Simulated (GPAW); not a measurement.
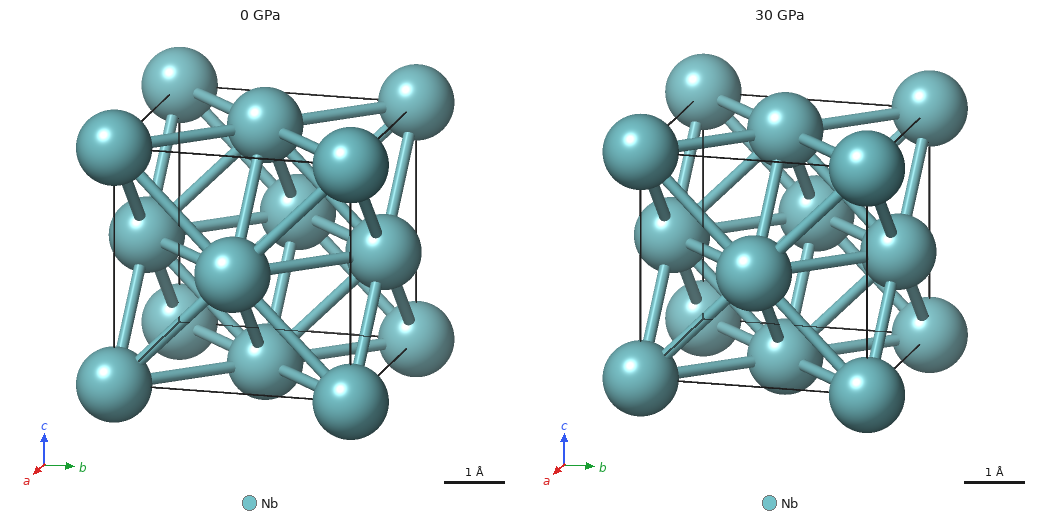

Nb, face-centred cubic (Cu type), space group Fm-3m (No. 225), relaxed (cell and atoms) under a series of hydrostatic pressures; the conventional cell is drawn at the lowest and the highest, to one scale (sticks follow a distance rule). The start was a structure as deposited in the Crystallography Open Database. This isn't the form of Nb at room conditions, which is bcc.

Alike in all runs: GPAW 26.7.0; functional PBEsol; potentials PAW data sets generated in the run's folder for this functional; cutoff 600 eV; k mesh 11 × 11 × 11 on the run's cell of 1 atom; occupations fermi-dirac, width 0.05 eV; no spin polarisation; no spin-orbit coupling.

```tsv
pressure (GPa)	volume (Å³/atom)	a (Å)
0.1	17.996	4.160
2.1	17.795	4.144
5.1	17.513	4.122
10.2	?	?
20.1	16.350	4.029
30.0	15.738	3.978
```

### Fit a third-order Birch-Murnaghan equation to the rows given and use it to fill in the volume that is left out.

The fit gives V0 = 18.00 Å³/atom, B0 = 176 GPa and B0′ = 3.6, which puts the volume at 10.2 GPa at 17.08 Å³/atom. The run gave volume 17.084 Å³/atom; a 4.088 Å.

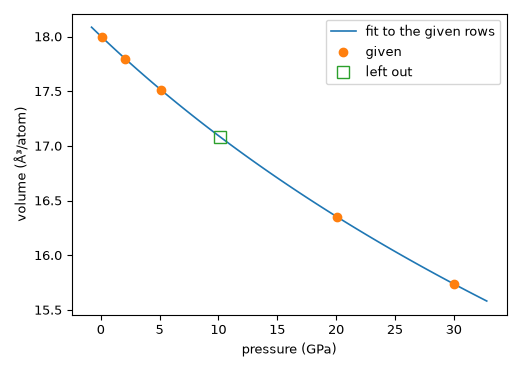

Volume against pressure, with the fit. The structure was kept in its own symmetry, so a change to another phase within this range wouldn't be seen.

Caveat: later steps reuse the first step's grids.

Run times: 6 timed runs behind this (PBEsol cell relaxation) took 41 to 63 s of wall time each (median 49 s), on one thread of Intel Xeon Platinum 8259CL (Skylake/Cascade Lake). The hosts were shared, so the times are rough.
